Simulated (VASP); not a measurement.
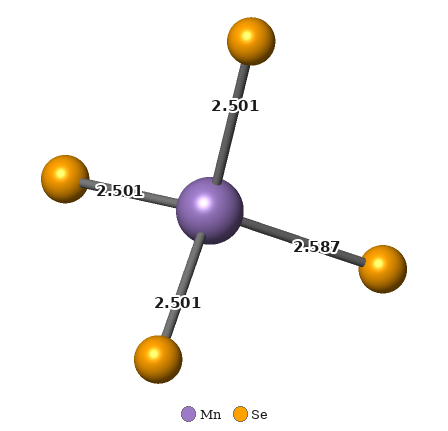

The surroundings of site Mn1 (at 0.667, 0.333, 0.500) in MnSe (P6_3mc, No. 186), with bond lengths in Å.

The cell is taken from an entry of the Crystallography Open Database, as set up for an electronic-structure calculation.

```
CELL_PARAMETERS angstrom
4.12000 0.00000 0.00000
-2.06000 3.56802 0.00000
0.00000 0.00000 6.72000
ATOMIC_POSITIONS crystal
Se 0.66667 0.33333 0.88500
Se 0.33333 0.66667 0.38500
Mn 0.66667 0.33333 0.50000
Mn 0.33333 0.66667 0.00000
```

Bond valence s = exp((R0 − d)/b), R0 fitted to published crystal structures with b = 0.37 Å; R0 in Å: Mn2+–Se 2.310.

**Calculate the bond-valence sum of Mn1 from the bonds drawn.**

3 × 0.597 + 1 × 0.473 = 2.26 v.u., against a formal valence of 2: overbonded (bonds short for this ion) by 0.26.

**And over the whole structure?**

| site | x, y, z | formal valence | bond-valence sum | difference |
| --- | --- | --- | --- | --- |
| Se1 | 0.667, 0.333, 0.885 | −2 | 2.28 | 0.28 |
| Mn1 | 0.667, 0.333, 0.500 | +2 | 2.28 | 0.28 |

These sums include all anions within 5 Å. The global instability index (root mean square of the differences over all atoms) is 0.28 v.u.: above 0.2, which by the usual rule of thumb marks a strained structure, or a parameter that doesn't suit the bond. The cell was not relaxed for this table, and a volume that is off by a few per cent shifts all sums together.

The PBE single point behind this (4 atoms in its input) took 1.9 min of wall time on one MPI rank of Intel Xeon 6975P-C (Granite Rapids). The command was `mpirun -np 1 vasp_std > vasp.out`. The host was shared with other jobs, which can slow a run.
